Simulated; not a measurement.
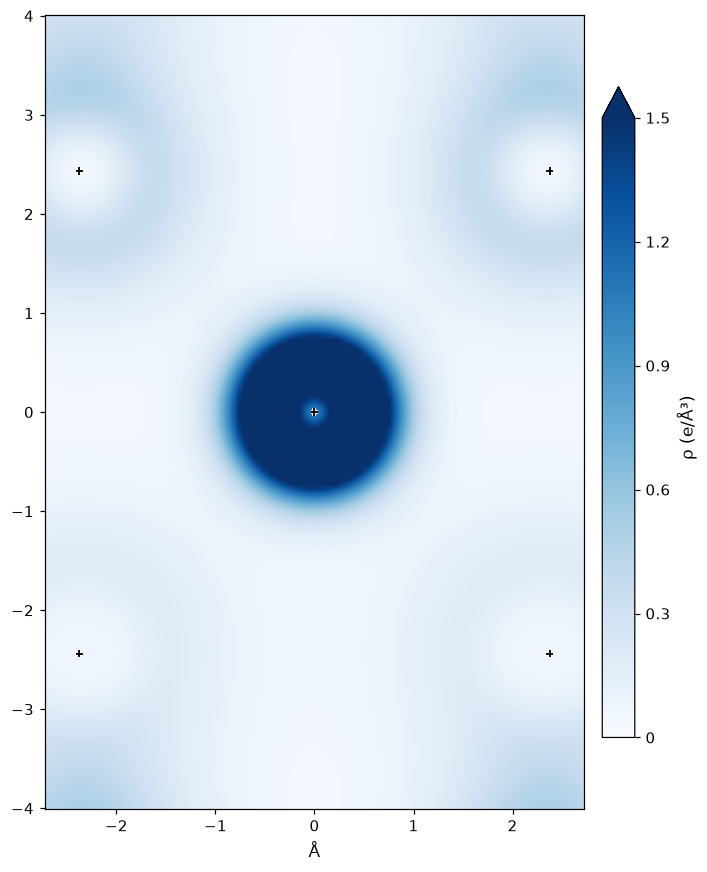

The valence electron density on a plane through atoms (crosses mark nuclei in the plane).

These are results of Kohn-Sham DFT of a periodic cell, PBE, built-in PAW, not measurements.

Candidates:
A. H, a = 2.14 Å, b = 2.14 Å, c = 0.97 Å, α = 90.00°, β = 90.00°, γ = 90.00°. Space group P4/mmm; a cell that goes back to a database of computed crystals (as listed there, or changed since), not necessarily the ambient phase; computed pressure about 10 GPa in this cell.
B. SrAlSi, a = 4.22 Å, b = 4.22 Å, c = 4.75 Å, α = 90.00°, β = 90.00°, γ = 120.00°. Space group P-6m2; a cell that goes back to a database of computed crystals (as listed there, or changed since), not necessarily the ambient phase.
C. Ta2O5, a = 3.79 Å, b = 3.81 Å, c = 6.69 Å, α = 90.00°, β = 105.57°, γ = 90.00°. Space group P2/m; a cell that goes back to a database of computed crystals (as listed there, or changed since), not necessarily the ambient phase; computed pressure about 15 GPa in this cell.

**Which system is this?**

Candidate B: SrAlSi on the (110) plane of the conventional cell, which holds Sr, Si and Al. Sr–Si (3.40 Å): the density is about 0.1 e/Å³ at the midpoint. Sr–Al (3.40 Å): ρ is about 0.09 e/Å³ halfway.

Wall-clock times: PBE single point (2 runs, 3 to 7 atoms), 2.9 to 4.3 s each on 2 to 4 threads; PBE cell relaxation, 6.9 s on 2 threads. They ran on Arm Neoverse V2. Each time covers all that its run computed. The hosts were shared with other jobs. The program was a development build.
